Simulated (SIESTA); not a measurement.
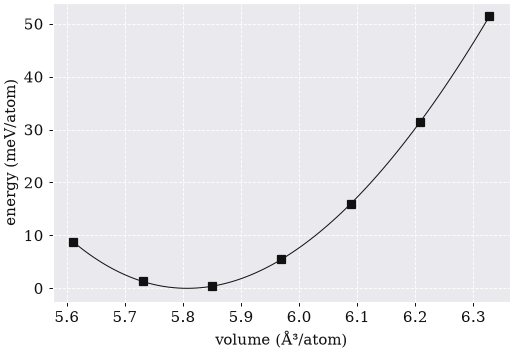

The plot gives the computed energy against volume for BN, space group P6_3mc (No. 186).

Starting cell:
```yaml
crystal:
  lattice:
    - [2.55394, 0.00000, 0.00000]
    - [-1.27697, 2.21178, 0.00000]
    - [0.00000, 0.00000, 4.22685]
  atoms:
    - { symbol: N, position: [0.33333, 0.66667, 0.12528] }
    - { symbol: N, position: [0.66667, 0.33333, 0.62528] }
    - { symbol: B, position: [0.33333, 0.66667, 0.49972] }
    - { symbol: B, position: [0.66667, 0.33333, 0.99972] }
```

Calculation (SIESTA 5.4.2): DFT in numerical atomic orbitals with pseudopotentials, no spin polarisation; energies at scaled volumes of the given cell, shape and fractions fixed, counted from the fit's minimum, third-order Birch-Murnaghan fit. Level: LDA.

```json
{"setting": "k mesh", "value": "12×12×6"}
{"setting": "occupations", "value": "Fermi–Dirac"}
{"setting": "smearing width", "value": "0.05 eV"}
{"setting": "potentials", "value": "PseudoDojo 0.4 standard, converted to PSML, two zetas on semicore shells"}
{"setting": "program settings", "value": "basis DZP, mesh cutoff 800 Ry"}
```

This calculation gives: equilibrium volume 5.81 Å³/atom and bulk modulus 403 GPa.

Now the level changes from LDA to PBEsol. How do these quantities change?

The equilibrium volume rises from 5.81 to 5.94 Å³/atom (+2.2 %) and the bulk modulus falls from 403 to 388 GPa (−3.7 %).

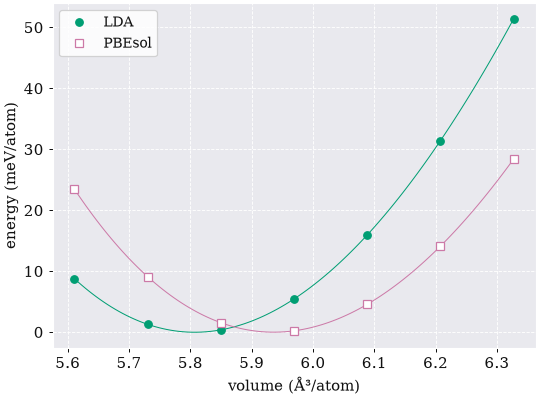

The two results together.

For both, limits of the calculation: mulliken charges mean little with such far-reaching orbitals; the atomic fractions, and in a volume scan the shape, are frozen while scaling, which makes layered, chain and framework solids too stiff.

V0 and the bulk modulus come from third-order Birch–Murnaghan fits.

Wall time of the runs with 4 atoms in the input: PBEsol single point (7 runs), 91 s to 1.8 min each; LDA single point (7 runs), 3.7 to 4.6 min each; PBEsol equation of state, 11 min; LDA equation of state, 28 min. They ran on one thread of Intel Xeon 6975P-C (Granite Rapids) or Intel Xeon Platinum 8259CL (Skylake/Cascade Lake). Each time covers all that its run computed. The hosts were shared with other jobs, which can slow a run.
